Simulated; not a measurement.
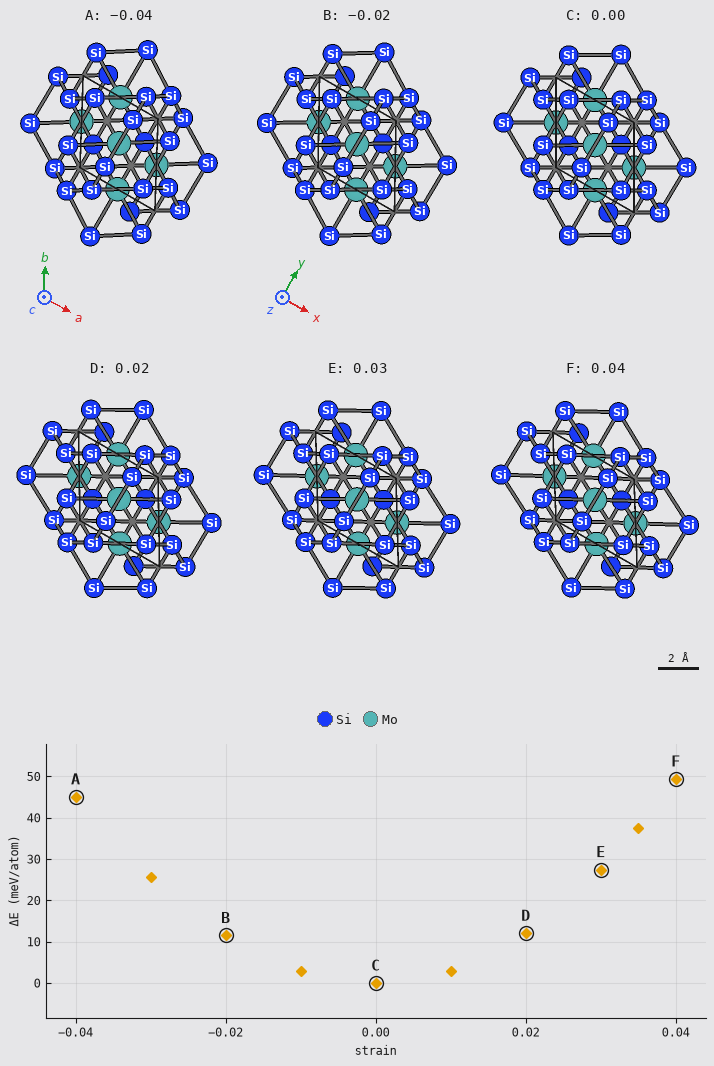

A scan of solid Si2Mo (P6_222): the cell is strained along x and oppositely along y, with the atoms kept at their fractional coordinates. x, y and z are the Cartesian axes of the input. The lettered frames are marked on the plot. Style: ball-and-stick. Shown: the cell of the calculation, along the c axis.

The calculation used an electronic-structure code, DFT PBEsol, scalar-relativistic, plane waves, PAW. Settings: plane-wave cutoff 420 eV; k-point mesh 12 × 12 × 6; occupations gaussian; smearing width 0.15 eV; no spin polarisation. Energies (free energies at the smearing named) are counted from the relaxed crystal.

Describe the profile.

Of the computed points the lowest is at the strain 0.00, 0.0 meV/atom. The end points stand at 45.1 meV/atom (−0.04) and 49.4 meV/atom (0.04). The curvature at zero strain, (1/V) d²E/dε², is about 710 GPa; it is C₁₁ + C₂₂ − 2C₁₂ with clamped ions. The distortion takes the space group from P6_222 to C222. At the strain −0.04 the cell of the drawing goes a 4.574 → 4.391 Å, b 4.574 → 4.669 Å, γ 120.0° → 118.1°.

The computed points:

| strain | ΔE (meV/atom) |
| --- | --- |
| −0.040 | 45.1 |
| −0.030 | 25.6 |
| −0.020 | 11.5 |
| −0.010 | 2.9 |
| 0.000 | 0.0 |
| 0.010 | 3.0 |
| 0.020 | 12.1 |
| 0.030 | 27.5 |
| 0.035 | 37.6 |
| 0.040 | 49.4 |

Cost: 10 of the runs behind this (PBEsol single point; inputs of 9 atoms) needed 34 to 89 s of wall time each (median 63 s), on 2 threads of Intel Xeon at 2.5 GHz (Skylake/Cascade Lake). Launch command: `dft run input.yaml --threads 2 --pin off --max-ram 5120MiB --backend cpu --events-out ev --progress --plain --runs-dir out`. The hosts were shared, and the program was a development build.
